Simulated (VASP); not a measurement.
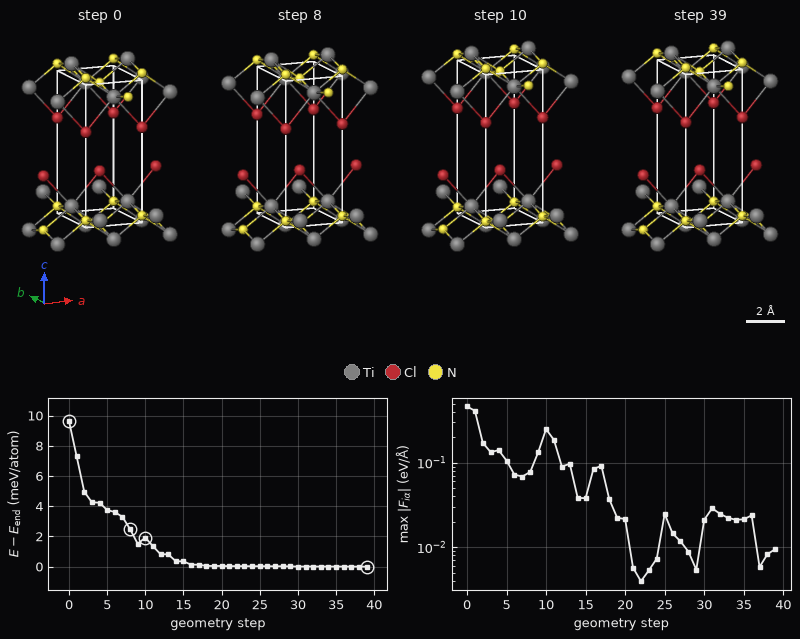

Frames of a relaxation of solid TiNCl (set up in Pmmn), marked on the history of the run. Style: ball-and-stick. Shown: the cell of the calculation, slightly off an axis.

The run lets cell and atoms move.

The calculation used Kohn-Sham DFT of a periodic cell, PBE, VASP PAW PBE potentials, soft in VASP 6.6.1.

Input
```
SYSTEM = TiNCl
PREC = Accurate
ENCUT = 480
EDIFF = 1E-6
ISMEAR = -1
SIGMA = 0.05
LREAL = .False.
LASPH = .True.
NELM = 100
ALGO = Normal
ISIF = 3
LWAVE = .False.
LCHARG = .False.
GGA = PE
IBRION = 2
NSW = 40
EDIFFG = -0.005
```

Run as
```bash
cat potpaw_PBE.64/Ti_sv/POTCAR potpaw_PBE.64/Cl/POTCAR potpaw_PBE.64/N_s/POTCAR > POTCAR
mpirun -np 1 vasp_std > vasp.out
```

**What happens along the run?**

The relaxation stopped without meeting its thresholds, so the last structure isn't shown to be converged. The largest moves relative to the cell, 0.15 Å, are those of Cl atoms. Largest moves by element: Cl 0.15 Å, Ti 0.07 Å, N 0.04 Å. Cell: a 3.258 → 3.276 Å (+0.6 %), b 3.937 → 3.957 Å (+0.5 %), c 7.803 → 8.379 Å (+7.4 %). Volume +8.5 %. Among the contacts that change: Cl–Ti 2.424 → 2.464 Å, N–Ti 2.007 → 2.018 Å. The space group stays Pmmn (No. 59). The energy falls by 9.6 meV per atom in 39 geometry steps. The largest force component goes from 0.46 to 0.0095 eV/Å. The pressure goes from 2.49 to 0.02 GPa. From step 0 to 8: Cl and N atoms move most (0.03 Å), volume +4.3 %, energy −7.2 meV per atom. From step 8 to 10: Cl atoms move most (0.11 Å), volume +3.9 %, energy −0.6 meV per atom. From step 10 to 39: N atoms move most (0.04 Å), volume +0.1 %, energy −1.9 meV per atom.

Cost: the PBE cell relaxation behind this (6 atoms in its input) lasted 20 min of wall time on one MPI rank of Intel Xeon 6975P-C (Granite Rapids). The host was shared with other jobs.
